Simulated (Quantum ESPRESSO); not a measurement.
# Geometry relaxation of CoSi2 (part 3 of 3)

Continued. System: CoSi2 (3 atoms in the cell). Method: Kohn-Sham DFT of a periodic cell, PBEsol, GBRV 1.5 PBEsol, spin-polarised (Quantum ESPRESSO 7.5); cutoff 761.92 eV, 6×6×6 k-mesh, fermi-dirac of 0.05 eV, collinear spins. The structure derives from an entry of the Crystallography Open Database.

Geometry of the input (Å; fractional positions):
```
-0.0268  2.6780  2.6780
2.6780  -0.0268  2.6780
2.6512  2.6512  0.0000
Co 0.0000  0.0000  0.0000
Si 0.7500  0.7500  0.7500
Si 0.2500  0.2500  0.2500
```

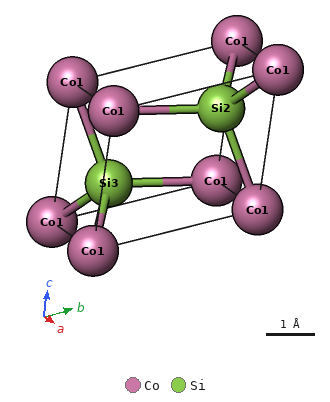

Figure 1. The geometry at step 3 of the log (ball-and-stick view of the reduced cell, seen slightly off an axis; atoms are numbered from 1 in the order of the input).

Output, continued
```
   -81.7832 -45.2500 -45.2486 -45.2441   0.6655   6.7626   8.3456   9.1537
    10.2382  10.8663  11.6584  12.4670  14.3434  15.7878  16.0171  16.4079
    18.3045  19.1242  19.5295  21.9925  22.4617  26.1739

          k = 0.2334-0.2334 0.2357 (  1851 PWs)   bands (ev):

   -81.7832 -45.2505 -45.2489 -45.2438   1.1848   5.4608   9.0211   9.0473
    10.6823  10.7273  11.0563  13.0632  13.2728  15.3562  16.3453  16.4397
    17.1135  20.4897  20.7866  21.3493  26.1443  26.2068

          k = 0.3524-0.1143 0.1179 (  1841 PWs)   bands (ev):

   -81.7832 -45.2500 -45.2491 -45.2441   1.0596   6.3578   8.7985   8.8282
     9.6696  11.0264  11.2599  12.3669  13.0193  14.6793  17.0325  18.0703
    18.1821  18.8713  21.8656  22.2232  23.2387  25.9369

          k = 0.4715 0.0047-0.0000 (  1827 PWs)   bands (ev):

   -81.7832 -45.2498 -45.2494 -45.2449   1.7419   6.6862   7.9688   8.8121
     8.8127  11.2040  11.3665  11.5411  11.5863  14.2348  15.6750  20.5845
    20.6059  20.6764  21.1631  24.0626  24.1036  26.0661

          k =-0.1238-0.5905 0.5893 (  1827 PWs)   bands (ev):

   -81.7831 -45.2501 -45.2495 -45.2454   3.1139   5.6020   6.6285   8.7865
     9.0369  10.7778  10.8528  11.4699  11.5271  14.5449  16.4527  19.1035
    20.5189  21.9695  23.8400  24.4972  25.0125  26.6857

          k =-0.0047-0.4715 0.4714 (  1827 PWs)   bands (ev):

   -81.7831 -45.2505 -45.2494 -45.2451   3.7117   4.5014   6.5120   9.0923
     9.4160  10.2496  11.0838  11.4588  12.0310  14.7893  17.8326  19.1164
    19.3334  21.6304  21.7383  22.3476  25.5754  28.1714

          k = 0.1143-0.3524 0.3536 (  1830 PWs)   bands (ev):

   -81.7832 -45.2507 -45.2490 -45.2443   2.1104   4.8828   8.1495   9.4232
    10.1485  10.2346  11.1252  11.7525  12.8220  15.1737  16.6890  17.2044
    19.5209  20.3524  20.8001  22.9488  25.4534  25.9865

          k =-0.3501 0.3501-0.3536 (  1840 PWs)   bands (ev):

   -81.7832 -45.2511 -45.2490 -45.2439   2.8761   3.3470   9.1277   9.1282
    10.5038  11.0364  11.0672  12.1246  12.3623  15.4556  16.1502  16.2394
    17.1063  22.7554  23.1949  23.6463  24.8187  25.1147

          k =-0.2310 0.4691-0.4714 (  1831 PWs)   bands (ev):

   -81.7832 -45.2508 -45.2492 -45.2442   2.7113   4.1927   8.4919   9.1076
     9.5993  10.7936  10.9700  11.8731  12.1313  14.8652  17.1308  17.9583
    18.9022  19.7533  23.1196  23.7641  25.1850  25.5854

          k =-0.1120 0.5882-0.5893 (  1831 PWs)   bands (ev):

   -81.7831 -45.2503 -45.2497 -45.2450   3.0779   5.5673   6.6846   8.7811
     9.0568  10.7237  10.8196  11.4850  11.6019  14.5583  16.5076  19.2123
    20.6510  22.1624  23.6217  24.2965  25.0233  26.6434

          k =-0.7072-0.0071 0.0000 (  1808 PWs)   bands (ev):

   -81.7831 -45.2501 -45.2499 -45.2453   3.6493   5.4625   6.2586   9.0260
     9.0271  10.6855  10.7328  10.7982  11.3600  14.3067  15.5682  21.2435
    22.2665  22.2823  23.5514  24.8680  24.8722  28.2999

          k =-0.0000-0.0000 0.2357 (  1846 PWs)   bands (ev):

   -81.7832 -45.2497 -45.2484 -45.2437   0.1153   7.7893   8.5674   8.7044
    10.2104  10.9203  13.3266  13.5316  13.8477  14.0871  16.3487  17.3834
    18.8360  18.9847  19.5568  19.8420  20.9969  23.6978

          k = 0.2381 0.2381-0.0000 (  1841 PWs)   bands (ev):

   -81.7832 -45.2496 -45.2483 -45.2449   0.6849   6.8087   8.3508   9.1212
    10.2114  10.8669  11.7795  12.4921  14.2495  15.6473  15.8679  16.3209
    18.2518  18.9633  19.5451  22.2651  22.4944  26.2998

          k =-0.3571-0.3571 0.5893 (  1828 PWs)   bands (ev):

   -81.7832 -45.2503 -45.2485 -45.2455   2.1592   4.9796   8.0975   9.3630
    10.1976  10.1986  11.1553  11.7297  12.7472  14.9903  16.5671  17.0397
    19.4318  20.3848  20.6752  23.2536  25.7067  26.2174

          k =-0.2381-0.2381 0.4714 (  1829 PWs)   bands (ev):

   -81.7832 -45.2507 -45.2487 -45.2451   2.7452   4.3179   8.4170   9.0217
     9.6228  10.7997  10.9819  11.8017  12.1144  14.6909  17.0295  17.7441
    18.8302  19.9671  23.1787  23.7399  25.3483  25.5239

          k =-0.1190-0.1190 0.3536 (  1842 PWs)   bands (ev):

   -81.7832 -45.2504 -45.2486 -45.2443   1.0776   6.4484   8.7174   8.7987
     9.6939  11.0311  11.3136  12.3007  12.9898  14.5545  17.0983  18.0243
    18.0737  18.7698  21.8185  22.2545  23.3876  26.0420

          k = 0.1167-0.1167 0.3536 (  1840 PWs)   bands (ev):

   -81.7832 -45.2505 -45.2488 -45.2439   1.0692   6.3395   8.8020   8.8648
     9.6186  11.0395  11.3090  12.4674  12.9308  14.7169  16.8085  18.0065
    18.0401  18.9273  22.1282  22.1769  23.2452  26.0178

          k =-0.2404-0.4738 0.7071 (  1838 PWs)   bands (ev):

   -81.7832 -45.2502 -45.2489 -45.2454   2.2904   5.6797   7.7383   8.4284
     9.5838  10.5950  11.2575  11.4008  12.3405  15.3067  16.3019  17.7645
    19.5237  21.1809  22.5803  22.9494  24.9619  26.3081

          k =-0.1214-0.3548 0.5893 (  1834 PWs)   bands (ev):

   -81.7831 -45.2507 -45.2491 -45.2452   3.8944   4.2343   7.3675   7.6538
     9.9652  10.5097  10.8797  11.4783  12.0313  15.5520  16.3003  19.5128
    19.9023  20.5711  21.3810  24.8395  25.8732  26.8639

          k =-0.0024-0.2357 0.4714 (  1828 PWs)   bands (ev):

   -81.7832 -45.2509 -45.2490 -45.2445   2.2552   5.6512   7.7534   8.4359
     9.5944  10.5568  11.2476  11.4147  12.4053  15.3249  16.4886  17.8367
    19.6558  21.1379  22.4039  23.1418  24.7496  26.0002

          k =-0.4667 0.4667-0.2357 (  1831 PWs)   bands (ev):

   -81.7832 -45.2511 -45.2492 -45.2440   2.7283   4.1622   8.4805   9.1415
     9.5374  10.8365  11.0021  11.9804  12.0332  14.9698  17.0955  17.9682
    18.7227  19.4499  23.4320  23.9241  25.4955  25.5701

          k =-0.2287 0.7048-0.4714 (  1836 PWs)   bands (ev):

   -81.7832 -45.2502 -45.2492 -45.2450   2.2553   5.6555   7.7509   8.4407
     9.5895  10.5581  11.2379  11.4217  12.4058  15.3489  16.4739  17.8189
    19.6396  21.1318  22.4132  23.1540  24.7491  25.9877

          k =-0.7048 0.2287 0.0000 (  1829 PWs)   bands (ev):

   -81.7831 -45.2505 -45.2497 -45.2451   4.0737   5.2422   5.9953   7.5013
     9.9509  10.6161  10.7353  11.2177  11.8581  15.1651  17.0365  17.9470
    21.1422  22.1885  23.5020  24.5153  25.5362  26.7582

          k =-0.5858 0.3477-0.1179 (  1827 PWs)   bands (ev):

   -81.7831 -45.2509 -45.2496 -45.2444   3.8989   4.0954   7.4687   7.6557
     9.9603  10.5100  10.9068  11.4764  12.0741  15.7787  16.4057  19.3713
    19.7588  20.6039  21.4259  25.1042  25.9705  26.7500

          k =-0.3501 0.3501-0.1179 (  1843 PWs)   bands (ev):

   -81.7832 -45.2506 -45.2495 -45.2439   2.0825   4.9017   8.1004   9.4262
    10.1148  10.2769  11.1134  11.7124  12.9272  15.2954  16.6921  17.3005
    19.3595  20.5412  20.9642  22.6189  25.1554  25.9187

          k =-0.1120 0.5882-0.3536 (  1836 PWs)   bands (ev):

   -81.7831 -45.2505 -45.2494 -45.2450   3.9315   4.0897   7.4355   7.6882
    10.0141  10.4563  10.8553  11.5207  12.0431  15.6286  16.3984  19.5331
    19.8061  20.6264  21.5656  24.7377  25.7329  26.7071

          k =-0.7072-0.0071 0.2357 (  1828 PWs)   bands (ev):

   -81.7831 -45.2501 -45.2498 -45.2454   4.0736   5.2457   5.9940   7.5015
     9.9449  10.6203  10.7307  11.2232  11.8571  15.1642  17.0394  17.9651
    21.1114  22.1819  23.4987  24.4497  25.5987  26.6536

          k =-0.4691 0.2310 0.0000 (  1835 PWs)   bands (ev):

   -81.7832 -45.2502 -45.2499 -45.2442   2.2203   5.6327   7.7513   8.4580
     9.6006  10.5209  11.2364  11.4273  12.4701  15.3959  16.6399  17.8764
    19.7885  21.1185  22.2001  23.3090  24.5593  25.7019

          k =-0.2334 0.2334 0.0000 (  1855 PWs)   bands (ev):

   -81.7832 -45.2496 -45.2493 -45.2436   0.6462   6.7230   8.3336   9.1883
    10.2696  10.8594  11.5462  12.4320  14.4574  15.9313  16.1789  16.4991
    18.3513  19.2541  19.4942  21.7471  22.4248  26.0486

          k =-0.5905-0.1238 0.3536 (  1824 PWs)   bands (ev):

   -81.7831 -45.2502 -45.2495 -45.2454   3.8665   4.2384   7.4129   7.6133
     9.9096  10.5602  10.9279  11.4395  12.0587  15.7146  16.3057  19.4284
    19.7513  20.5507  21.2102  25.2293  26.1191  26.9548

          k =-0.0000-0.0000 0.4714 (  1830 PWs)   bands (ev):

   -81.7832 -45.2510 -45.2489 -45.2442   1.7416   6.6793   7.9723   8.7019
     8.9200  11.2092  11.4037  11.5053  11.5842  14.2190  15.6976  20.5373
    20.6730  20.6919  21.1572  23.9048  24.2633  26.0488

          k =-0.2381-0.2381 0.7071 (  1834 PWs)   bands (ev):

   -81.7831 -45.2509 -45.2488 -45.2454   3.7710   4.5145   6.5333   9.0886
     9.3099  10.2569  11.0663  11.4831  11.9871  14.6550  17.7709  19.2369
    19.4193  21.4774  21.6990  22.3907  25.6062  28.3178

          k =-0.1190-0.1190 0.5893 (  1832 PWs)   bands (ev):

   -81.7831 -45.2513 -45.2490 -45.2447   3.0988   5.6297   6.6670   8.8225
     8.9205  10.7365  10.8324  11.4668  11.5881  14.4630  16.6347  19.1420
    20.5095  22.1205  23.7616  24.2979  25.0556  26.7537

          k =-0.5834 0.5834-0.1179 (  1821 PWs)   bands (ev):

   -81.7831 -45.2514 -45.2493 -45.2443   3.0933   5.5249   6.6513   8.7470
     9.1722  10.7760  10.8321  11.5025  11.5276  14.6212  16.3611  19.1974
    20.6566  22.0293  23.7207  24.4692  24.9877  26.6324

          k =-0.7025 0.4644 0.0000 (  1822 PWs)   bands (ev):

   -81.7831 -45.2513 -45.2493 -45.2447   4.0770   5.2292   6.0000   7.5039
     9.9501  10.6137  10.7388  11.2182  11.8581  15.1430  17.0701  17.9664
    21.1137  22.1870  23.5069  24.5327  25.5264  26.7361

          k =-0.4667 0.4667-0.0000 (  1828 PWs)   bands (ev):

   -81.7831 -45.2509 -45.2498 -45.2441   3.6543   4.4863   6.4849   9.0981
     9.5259  10.2383  11.1089  11.4253  12.0791  14.9249  17.9175  18.8835
    19.3971  21.7426  21.7762  22.2987  25.5433  28.0391

          k = 0.0000 0.0000-0.7071 (  1816 PWs)   bands (ev):

   -81.7831 -45.2517 -45.2492 -45.2444   3.6504   5.4500   6.2650   8.8661
     9.1906  10.7119  10.7476  10.7551  11.3612  14.2901  15.5925  21.2633
    22.2405  22.3207  23.5680  24.8371  24.8936  28.3002

     the Fermi energy is    12.8036 ev

!    total energy              =    -317.51732398 Ry
     estimated scf accuracy    <          2.0E-12 Ry
     smearing contrib. (-TS)   =      -0.00074306 Ry
     internal energy E=F+TS    =    -317.51658091 Ry

     The total energy is F=E-TS. E is the sum of the following terms:
     one-electron contribution =    -237.80397989 Ry
     hartree contribution      =     131.88104457 Ry
     xc contribution           =     -41.17934396 Ry
     ewald contribution        =    -170.41430163 Ry

     total magnetization       =    -0.00 Bohr mag/cell
     absolute magnetization    =     0.00 Bohr mag/cell

     convergence has been achieved in  20 iterations

     Forces acting on atoms (cartesian axes, Ry/au):

     atom    1 type  1   force =     0.00000000    0.00000000    0.00000000
     atom    2 type  2   force =     0.00000000   -0.00000000    0.00001400
     atom    3 type  2   force =    -0.00000000    0.00000000   -0.00001400

     Total force =     0.000020     Total SCF correction =     0.000000

     Computing stress (Cartesian axis) and pressure

          total   stress  (Ry/bohr**3)                   (kbar)     P=      -45.57
  -0.00030912   0.00010513   0.00000000          -45.47       15.47        0.00
   0.00010513  -0.00030912   0.00000000           15.47      -45.47        0.00
   0.00000000   0.00000000  -0.00031118            0.00        0.00      -45.78

     Energy error            =      6.2E-06 Ry
     Gradient error          =      1.4E-05 Ry/Bohr

     bfgs converged in   5 scf cycles and   4 bfgs steps
     (criteria: energy <  1.0E-05 Ry, force <  4.0E-04 Ry/Bohr)

     End of BFGS Geometry Optimization

     Final energy             =    -317.5173239763 Ry

     File ./tmp/pwscf.bfgs deleted, as requested
Begin final coordinates

ATOMIC_POSITIONS (alat)
Co              -0.0000000000       -0.0000000000        0.0000000000
Si               1.0500273198        1.0500273198        1.0561652456
Si               0.3500091066        0.3500091066        0.3580129629
End final coordinates

=------------------------------------------------------------------------------=
   JOB DONE.
=------------------------------------------------------------------------------=
```

Trajectory as extended XYZ (Å, eV, eV/Å), 6 frames, from step=0 to step=5
```
3
Lattice="-0.0268 2.6780 2.6780 2.6780 -0.0268 2.6780 2.6512 2.6512 0.0000" Properties=species:S:1:pos:R:3:forces:R:3 step=0 energy=-4320.04016
Co    0.0000    0.0000    0.0000    0.0000   0.0000   0.0000
Si    3.9768    3.9768    4.0170    0.0000   0.0000  -0.1832
Si    1.3256    1.3256    1.3390    0.0000   0.0000   0.1832
3
Lattice="-0.0268 2.6780 2.6780 2.6780 -0.0268 2.6780 2.6512 2.6512 0.0000" Properties=species:S:1:pos:R:3:forces:R:3 step=1 energy=-4320.04139
Co    0.0000    0.0000    0.0000    0.0000   0.0000   0.0000
Si    3.9768    3.9768    4.0132    0.0000   0.0000  -0.1429
Si    1.3256    1.3256    1.3428    0.0000   0.0000   0.1429
3
Lattice="-0.0268 2.6780 2.6780 2.6780 -0.0268 2.6780 2.6512 2.6512 0.0000" Properties=species:S:1:pos:R:3:forces:R:3 step=2 energy=-4320.04239
Co    0.0000    0.0000    0.0000    0.0000   0.0000   0.0000
Si    3.9768    3.9768    4.0091    0.0000   0.0000  -0.0982
Si    1.3256    1.3256    1.3469    0.0000   0.0000   0.0982
3
Lattice="-0.0268 2.6780 2.6780 2.6780 -0.0268 2.6780 2.6512 2.6512 0.0000" Properties=species:S:1:pos:R:3:forces:R:3 step=3 energy=-4320.04319
Co    0.0000    0.0000    0.0000    0.0000   0.0000   0.0000
Si    3.9768    3.9768    4.0029    0.0000   0.0000  -0.0304
Si    1.3256    1.3256    1.3531    0.0000   0.0000   0.0304
3
Lattice="-0.0268 2.6780 2.6780 2.6780 -0.0268 2.6780 2.6512 2.6512 0.0000" Properties=species:S:1:pos:R:3:forces:R:3 step=4 energy=-4320.04327
Co    0.0000    0.0000    0.0000    0.0000   0.0000   0.0000
Si    3.9768    3.9768    4.0001    0.0000   0.0000   0.0004
Si    1.3256    1.3256    1.3559    0.0000   0.0000  -0.0004
3
Lattice="-0.0268 2.6780 2.6780 2.6780 -0.0268 2.6780 2.6512 2.6512 0.0000" Properties=species:S:1:pos:R:3:forces:R:3 step=5 energy=-4320.04327
Co    0.0000    0.0000    0.0000    0.0000   0.0000   0.0000
Si    3.9768    3.9768    4.0001    0.0000   0.0000   0.0004
Si    1.3256    1.3256    1.3559    0.0000   0.0000  -0.0004
```

Results in brief

```json
{"quantity": "outcome", "value": "converged"}
{"quantity": "space group (tolerance 0.01 Å)", "value": "Immm (71)"}
{"quantity": "electrons treated", "value": "25"}
{"quantity": "free energy", "value": "−4320.0433 eV"}
{"quantity": "Fermi energy", "value": "12.804 eV"}
{"quantity": "gap on the k-point mesh", "value": "none (metallic)"}
{"quantity": "net moment of the cell", "value": "0.00 μB"}
{"quantity": "integrated absolute moment", "value": "0.00 μB"}
{"quantity": "pressure", "value": "−4.56 GPa"}
{"quantity": "final volume", "value": "38.41 Å³"}
{"quantity": "largest force (length of the vector) at the end", "value": "under 0.001 eV/Å"}
{"quantity": "final cell", "value": "a = 3.787 Å, b = 3.787 Å, c = 3.749 Å, α = 60.33°, β = 60.33°, γ = 60.66°"}
{"quantity": "hardware", "value": "2 threads of Intel Xeon (Granite Rapids), 96 GiB of memory available, shared host"}
{"quantity": "wall time", "value": "2.1 min (CPU time 4.2 min)"}
{"quantity": "peak memory", "value": "0.34 GiB"}
```

Notes

Points of doubt noted for this run: coarse mesh.
